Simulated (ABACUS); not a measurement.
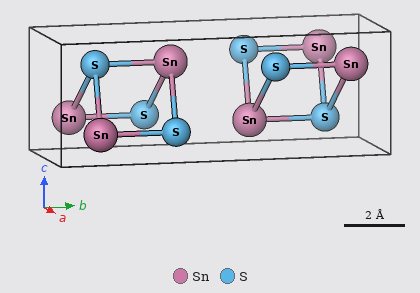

The structure as given in the input (ball-and-stick view of the cell 2 times as large as that of the calculation, set on its symmetry axes, seen slightly off an axis). Near neighbours in the crystal (not all of them lie inside the picture): Sn has 5 S at 2.63 to 2.96 Å; S has 5 Sn at 2.63 to 2.96 Å.

# Electronic-structure run, with input and output: SnS (part 1 of 2)

- system: SnS (Cmcm, 4 atoms in the cell)
- method: Kohn-Sham DFT of a periodic cell, LDA, PseudoDojo NC SR 0.4.1 LDA stringent, no spin polarisation (ABACUS 3.10.1)

The structure derives from an entry of the Crystallography Open Database.

**What the program printed**
```
ABACUS v3.10.1

               Atomic-orbital Based Ab-initio Computation at UStc

 ------------------------------------------------------------------------------------

 READING GENERAL INFORMATION
                           global_out_dir = OUT.SnS/
                           global_in_card = INPUT
                               pseudo_dir = ./
                              orbital_dir =
                                    DSIZE = 4
                                    GSIZE = 1

 READING UNITCELL INFORMATION
                                    ntype = 2
                  lattice constant (Bohr) = 11.5334
              lattice constant (Angstrom) = 6.1032

 READING ATOM TYPE 1
                               atom label = Sn
                      L=0, number of zeta = 1
                      L=1, number of zeta = 1
                      L=2, number of zeta = 1
             number of atom for this type = 2

 READING ATOM TYPE 2
                               atom label = S
                      L=0, number of zeta = 1
                      L=1, number of zeta = 1
                      L=2, number of zeta = 1
             number of atom for this type = 2

                        TOTAL ATOM NUMBER = 4
CARTESIAN COORDINATES ( UNIT =      11.533380471800 Bohr ).
    atom                   x                   y                   z     mag                  vx                  vy                  vz
tauc_Sn1            0.3398216154        0.7147723312        0.5132961261  0.0000        0.0000000000        0.0000000000        0.0000000000
tauc_Sn2            0.3398216154       -0.7147723312        0.1710987087  0.0000        0.0000000000        0.0000000000        0.0000000000
tauc_S1            0.3398216154        0.2840279526        0.5132961261  0.0000        0.0000000000        0.0000000000        0.0000000000
tauc_S2            0.3398216154       -0.2840279526        0.1710987087  0.0000        0.0000000000        0.0000000000        0.0000000000

                          Volume (Bohr^3) = 671.138
                             Volume (A^3) = 99.4522

 Lattice vectors: (Cartesian coordinate: in unit of a_0)
            +0.339822            -0.94049                  +0
            +0.339822            +0.94049                  +0
                   +0                  +0           +0.684395
 Reciprocal vectors: (Cartesian coordinate: in unit of 2 pi/a_0)
             +1.47136           -0.531638                  +0
             +1.47136           +0.531638                  -0
                   -0                  -0            +1.46114
 The esolver type has been set to : ksdft_pw

                PAO radial cut off (Bohr) = 10

 Read in pseudopotential file is Sn.upf
                     pseudopotential type = NC
          exchange-correlation functional = SLAPWNOGXNOGC
                 nonlocal core correction = 1
                        valence electrons = 22
                                     lmax = 2
                           number of zeta = 5
                     number of projectors = 6
                           L of projector = 0
                           L of projector = 0
                           L of projector = 1
                           L of projector = 1
                           L of projector = 2
                           L of projector = 2
 XC functional updated to : pz
          exchange-correlation functional = PZ
                PAO radial cut off (Bohr) = 10

 Read in pseudopotential file is S.upf
                     pseudopotential type = NC
          exchange-correlation functional = SLAPWNOGXNOGC
                 nonlocal core correction = 1
                        valence electrons = 6
                                     lmax = 2
                           number of zeta = 2
                     number of projectors = 6
                           L of projector = 0
                           L of projector = 0
                           L of projector = 1
                           L of projector = 1
                           L of projector = 2
                           L of projector = 2
 XC functional updated to : pz
          exchange-correlation functional = PZ
     initial pseudo atomic orbital number = 34

 SETUP THE ELECTRONS NUMBER
            electron number of element Sn = 22
      total electron number of element Sn = 44
             electron number of element S = 6
       total electron number of element S = 12
            AUTOSET number of electrons:  = 56
                           occupied bands = 28
                                   NBANDS = 40
                                   NLOCAL = 36

%%%%%%%%%%%%%%%%%%%%%%%%%%%%%%%%%%%%%%%%%%%%%%%%%%%%%%%%%%%%%%%%%%%%%%%%%%%%%%%%%%%%%%%%%%%%%%%%%%%%%%%%%%
 Warning: the number of valence electrons in pseudopotential > 4 for Sn: [Kr] 4d10 5s2 5p2
 Pseudopotentials with additional electrons can yield (more) accurate outcomes, but may be less efficient.
 If you're confident that your chosen pseudopotential is appropriate, you can safely ignore this warning.
%%%%%%%%%%%%%%%%%%%%%%%%%%%%%%%%%%%%%%%%%%%%%%%%%%%%%%%%%%%%%%%%%%%%%%%%%%%%%%%%%%%%%%%%%%%%%%%%%%%%%%%%%%

 SETUP THE PLANE WAVE BASIS
 energy cutoff for charge/potential (unit:Ry) = 412
            fft grid for charge/potential = [ 75, 75, 54 ]
                        fft grid division = [ 1, 1, 1 ]
        big fft grid for charge/potential = [ 75, 75, 54 ]
                                     nbxx = 303750
                                     nrxx = 303750

 SETUP PLANE WAVES FOR CHARGE/POTENTIAL
                    number of plane waves = 94857
                         number of sticks = 2803

 PARALLEL PW FOR CHARGE/POTENTIAL
     PROC   COLUMNS(POT)             PW
        1           2803          94857
 --------------- sum -------------------
        1           2803          94857
                            number of |g| = 12704
                                  max |g| = 1388.14
                                  min |g| = 0

----------- Double Check Mixing Parameters Begin ------------
mixing_type: broyden
mixing_beta: 0.7
mixing_gg0: 1
mixing_gg0_min: 0.1
mixing_ndim: 8
----------- Double Check Mixing Parameters End ------------

 LATTICE VECTORS: (CARTESIAN COORDINATE: IN UNIT OF A0)
            +0.339822            -0.94049                  +0
            +0.339822            +0.94049                  +0
                   +0                  +0           +0.684395
                       right hand lattice = 1
                                   NORM_A = 1
                                   NORM_B = 1
                                   NORM_C = 0.684395
                           ALPHA (DEGREE) = 90
                           BETA  (DEGREE) = 90
                           GAMMA (DEGREE) = 140.268

 The lattice vectors have been changed (STRU_SIMPLE.cif)

(for optimal symmetric configuration:)
                             BRAVAIS TYPE = 11
                     BRAVAIS LATTICE NAME = 11. Orthorhombic C (base-centered)
                                    ibrav = 11
                                    IBRAV = 11
                                  BRAVAIS = BASE CENTERED ORTHORHOMBIC CELL
                       LATTICE CONSTANT A = 0.679643
                                B/A RATIO = 2.7676
                                C/A RATIO = 1.00699
Original cell was already a primitive cell.
                        ROTATION MATRICES = 8
              PURE POINT GROUP OPERATIONS = 4
                   SPACE GROUP OPERATIONS = 8
                                       C2 = 1
                                       C3 = 0
                                       C4 = 0
                                       C6 = 0
                                       S1 = 1
                                       S3 = 0
                                       S4 = 0
                                       S6 = 0
                              POINT GROUP = C_2h
                                       C2 = 3
                                       C3 = 0
                                       C4 = 0
                                       C6 = 0
                                       S1 = 3
                                       S3 = 0
                                       S4 = 0
                                       S6 = 0
               POINT GROUP IN SPACE GROUP = D_2h

 SETUP K-POINTS
                                    nspin = 1
                   Input type of k points = Monkhorst-Pack(Gamma)
                                   nkstot = 216
                       right hand lattice = 1
(for reciprocal lattice: )
                             BRAVAIS TYPE = 11
                     BRAVAIS LATTICE NAME = 11. Orthorhombic C (base-centered)
                                    ibrav = 11
                       right hand lattice = 1
(for k-lattice: )
                             BRAVAIS TYPE = 11
                     BRAVAIS LATTICE NAME = 11. Orthorhombic C (base-centered)
                                    ibrav = 11
                       right hand lattice = 1
                        ROTATION MATRICES = 8
                               nkstot_ibz = 52
K-POINTS REDUCTION ACCORDING TO SYMMETRY
     IBZ    DIRECT_X    DIRECT_Y    DIRECT_Z  WEIGHT  ibz2bz
       1  0.00000000  0.00000000  0.00000000  0.0046       0
       2  0.16666667  0.00000000  0.00000000  0.0185       1
       3  0.33333333  0.00000000  0.00000000  0.0185       2
       4  0.50000000  0.00000000  0.00000000  0.0093       3
       5  0.16666667  0.16666667  0.00000000  0.0093       7
       6  0.33333333  0.16666667  0.00000000  0.0185       8
       7  0.50000000  0.16666667  0.00000000  0.0185       9
       8 -0.16666667  0.33333333  0.00000000  0.0185      10
       9 -0.16666667  0.16666667  0.00000000  0.0093      11
      10  0.33333333  0.33333333  0.00000000  0.0093      14
      11  0.50000000  0.33333333  0.00000000  0.0185      15
      12 -0.33333333  0.33333333  0.00000000  0.0093      16
      13  0.50000000  0.50000000  0.00000000  0.0046      21
      14  0.00000000  0.00000000  0.16666667  0.0093      36
      15  0.16666667  0.00000000  0.16666667  0.0370      37
      16  0.33333333  0.00000000  0.16666667  0.0370      38
      17  0.50000000  0.00000000  0.16666667  0.0185      39
      18  0.16666667  0.16666667  0.16666667  0.0185      43
      19  0.33333333  0.16666667  0.16666667  0.0370      44
      20  0.50000000  0.16666667  0.16666667  0.0370      45
      21 -0.16666667  0.33333333  0.16666667  0.0370      46
      22 -0.16666667  0.16666667  0.16666667  0.0185      47
      23  0.33333333  0.33333333  0.16666667  0.0185      50
      24  0.50000000  0.33333333  0.16666667  0.0370      51
      25 -0.33333333  0.33333333  0.16666667  0.0185      52
      26  0.50000000  0.50000000  0.16666667  0.0093      57
      27  0.00000000  0.00000000  0.33333333  0.0093      72
      28  0.16666667  0.00000000  0.33333333  0.0370      73
      29  0.33333333  0.00000000  0.33333333  0.0370      74
      30  0.50000000  0.00000000  0.33333333  0.0185      75
[... 22 further k points ...]

                               nkstot now = 52
[... K-POINTS DIRECT COORDINATES: 52 rows ...]

           k-point number in this process = 13
       minimum distributed K point number = 13
[... stars of the k points ...]

[... K-POINTS CARTESIAN COORDINATES: 13 rows ...]

[... K-POINTS DIRECT COORDINATES: 13 rows ...]

 SETUP PLANE WAVES FOR WAVE FUNCTIONS
     energy cutoff for wavefunc (unit:Ry) = 103
              fft grid for wave functions = [ 75, 75, 54 ]
                    number of plane waves = 14911
                         number of sticks = 809

 PARALLEL PW FOR WAVE FUNCTIONS
     PROC   COLUMNS(POT)             PW
        1            809          14911
 --------------- sum -------------------
        1            809          14911

 SETUP NONLOCAL PSEUDOPOTENTIALS IN PLANE WAVE BASIS
 Sn non-local projectors:
 projector 1 L=0
 projector 2 L=0
 projector 3 L=1
 projector 4 L=1
 projector 5 L=2
 projector 6 L=2
 S non-local projectors:
 projector 1 L=0
 projector 2 L=0
 projector 3 L=1
 projector 4 L=1
 projector 5 L=2
 projector 6 L=2
      TOTAL NUMBER OF NONLOCAL PROJECTORS = 72

 Init Non-Local PseudoPotential table :
 Init Non-Local-Pseudopotential done.

                                     npwx = 11907

 Make real space PAO into reciprocal space.
       max mesh points in Pseudopotential = 1001
     dq(describe PAO in reciprocal space) = 0.01
                                    max q = 1222

 number of pseudo atomic orbitals for Sn is 5
WARNING: norm of atomic wavefunction # 4 of atomic type Sn is 0.999999, renormalized
WARNING: norm of atomic wavefunction # 5 of atomic type Sn is 0.999694, renormalized

 number of pseudo atomic orbitals for S is 2
WARNING: norm of atomic wavefunction # 2 of atomic type S is 0.999996, renormalized

 -------------------------------------------
 SELF-CONSISTENT
 -------------------------------------------
                                 init_chg = atomic

 PW ALGORITHM --------------- ION=   1  ELEC=   1--------------------------------

 Notice: Threshold on eigenvalues was too large.
 hsover_error=0.56 > DRHO=0.189177
 Origin diag ethr = 0.01
 New diag ethr = 0.000337816

 Density error is 0.187828804754
                          Error Threshold = 0.000337815614677
----------------------------------------------------------
     Energy           Rydberg                 eV
----------------------------------------------------------
 E_KohnSham     -930.2312347694      -12656.4452504401
 E_Harris       -935.3919044184      -12726.6597631620
 E_Fermi        0.6536333340         8.8931377451
----------------------------------------------------------

 PW ALGORITHM --------------- ION=   1  ELEC=   2--------------------------------

 Density error is 0.0673512522389
                          Error Threshold = 0.000335408579919
----------------------------------------------------------
     Energy           Rydberg                 eV
----------------------------------------------------------
 E_KohnSham     -930.2806148026      -12657.1171002580
 E_Harris       -927.6263936893      -12621.0045693663
 E_Fermi        0.6700935687         9.1170907276
----------------------------------------------------------

 PW ALGORITHM --------------- ION=   1  ELEC=   3--------------------------------

 Density error is 0.00134578366999
                          Error Threshold = 0.000120270093284
----------------------------------------------------------
     Energy           Rydberg                 eV
----------------------------------------------------------
 E_KohnSham     -930.2947249783      -12657.3090790475
 E_Harris       -930.5818299201      -12661.2153421800
 E_Fermi        0.6615968287         9.0014866495
----------------------------------------------------------

 PW ALGORITHM --------------- ION=   1  ELEC=   4--------------------------------

 Density error is 5.34616995463e-05
                          Error Threshold = 2.40318512499e-06
----------------------------------------------------------
     Energy           Rydberg                 eV
----------------------------------------------------------
 E_KohnSham     -930.2949545805      -12657.3122029464
 E_Harris       -930.3016737241      -12657.4036215848
 E_Fermi        0.6619844693         9.0067607706
----------------------------------------------------------

 PW ALGORITHM --------------- ION=   1  ELEC=   5--------------------------------

 Density error is 3.00265614395e-06
                          Error Threshold = 9.54673206184e-08
----------------------------------------------------------
     Energy           Rydberg                 eV
----------------------------------------------------------
 E_KohnSham     -930.2949664363      -12657.3123642529
 E_Harris       -930.2905859350      -12657.2527644740
 E_Fermi        0.6619193293         9.0058744948
----------------------------------------------------------

 PW ALGORITHM --------------- ION=   1  ELEC=   6--------------------------------

 Density error is 4.54524799173e-07
                          Error Threshold = 5.36188597134e-09
```

Command: `OMP_NUM_THREADS=1 mpirun -np 4 abacus > log`.
